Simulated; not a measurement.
System: SbAs.

The calculation's input:

```
crystal:
  lattice:
    - [2.0461761971, 1.1813603783, 3.7412082246]
    - [-2.0461761971, 1.1813603783, 3.7412082246]
    - [0.0, -2.3627207564, 3.7412082246]
  atoms:
    - { symbol: Sb, position: [0.77090159, 0.77090159, 0.77090159] }
    - { symbol: As, position: [0.22910041, 0.22910041, 0.22910041] }
hamiltonian:
  xc: revpbe
  pseudopotentials: { kind: paw_fr }
magnetization:
  noncollinear: true
  spin_orbit: true
kpoints:
  mp_grid: { grid: [6, 6, 6] }
scf:
  occupations: { method: gaussian, width: 0.05 }
output:
  forces: true
  stress: true
  eigenvalues: true
  write_density: true
  write_potential: true
  elf: true
  volumetric_format: npy
```

Launched as:

```sh
dft run input.yaml --threads 2 --pin off --max-ram 5632MiB --backend cpu --events-out ev --progress --plain --runs-dir out
```

Below, planes, directions and counts refer to the conventional cell (a = 4.09 Å, b = 4.09 Å, c = 11.22 Å, α = 90.00°, β = 90.00°, γ = 120.00°).

Space group R3m; a cell that goes back to a database of computed crystals (as listed there, or changed since), not necessarily the ambient phase.

These are results of Kohn-Sham DFT of a periodic cell, revPBE, spin-orbit coupling, built-in PAW, not measurements.

Question: What will maps of the valence pseudo-density and electron localisation function show?

Answer: Sb–As (2.75 Å): the density is about 0.39 e/Å³ at the midpoint; the ELF peaks at about 0.70 between the atoms.

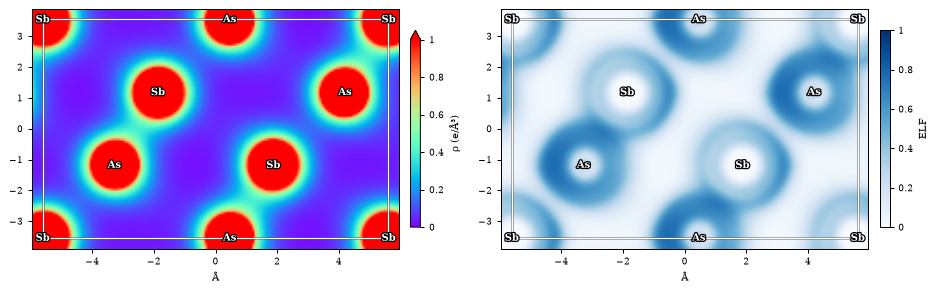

Computed valence pseudo-density and electron localisation function on the (110) plane of the conventional cell, in this order. 

The density is the valence pseudo-density of a PAW calculation; it isn't the true density close to the nuclei.

Time and hardware: the revPBE single point with spin-orbit coupling behind this (2 atoms in its input) took 12 s of wall time on 2 threads of Arm Neoverse V1, with a peak memory of 0.56 GiB. The host was shared with other jobs. The program was a development build.
